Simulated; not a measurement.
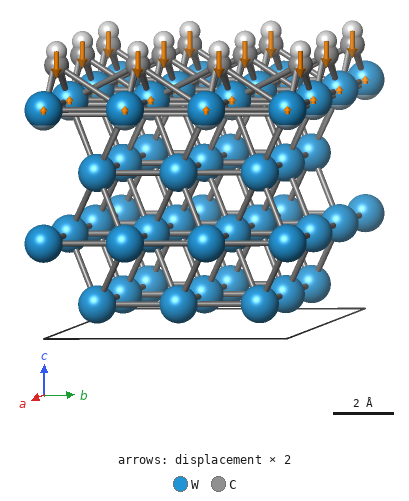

This is a constrained relaxation of a slab of composition W4C (cut from the Im-3m phase). The starting structure is drawn faded, the final one solid; orange arrows show the displacements, magnified 2 times.

The picture is a ball-and-stick view of the 3 × 3 repeat of the cell, outlined in the plane, without the vacuum, seen slightly off an axis.

Case: C put at a bridge W-W site. The slab is the (1 1 0) face of W with C on it. 2 atoms are held fixed.

Theory: DFT PBEsol, scalar-relativistic, plane waves, PAW. (plane-wave cutoff 420 eV; k-point mesh 11 × 11 × 1; occupations gaussian; smearing width 0.1 eV; no spin polarisation; dipole correction; atoms relaxed in a fixed cell; force threshold 0.03 eV/Å; at most 70 steps)

Atoms of which element are displaced furthest, and by how much?

Carbon: up to 0.46 Å, against 0.14 Å for tungsten.

Describe the change and its energy.

The atom that moves furthest is the C atom (0.46 Å along the normal (−c)). By element the largest moves are C 0.46 Å, W 0.14 Å. The cell doesn't change. Near-neighbour distances that change, for instance: C–W 2.389 → 1.922 Å, C–W 3.268 → 2.945 Å, W–W 2.666 → 2.788 Å, W–W 3.097 → 3.203 Å. Among the angles between lasting bonds that change: W–C–W 69.7° → 90.6°. The energy falls by 1.401 eV per cell of the calculation in 4 accepted moves (5 points after the start). The largest force component left free by the constraints goes from 3.2 to 0.026 eV/Å. 1 step only repeated the SCF at the same geometry. The run took 3.8 min on 1 thread of Arm Neoverse V1 (shared host), peak memory 0.58 GiB.

Limits of the set-up: the periodic images lie only 2.7 Å apart, so the values are limited by the cell's size.
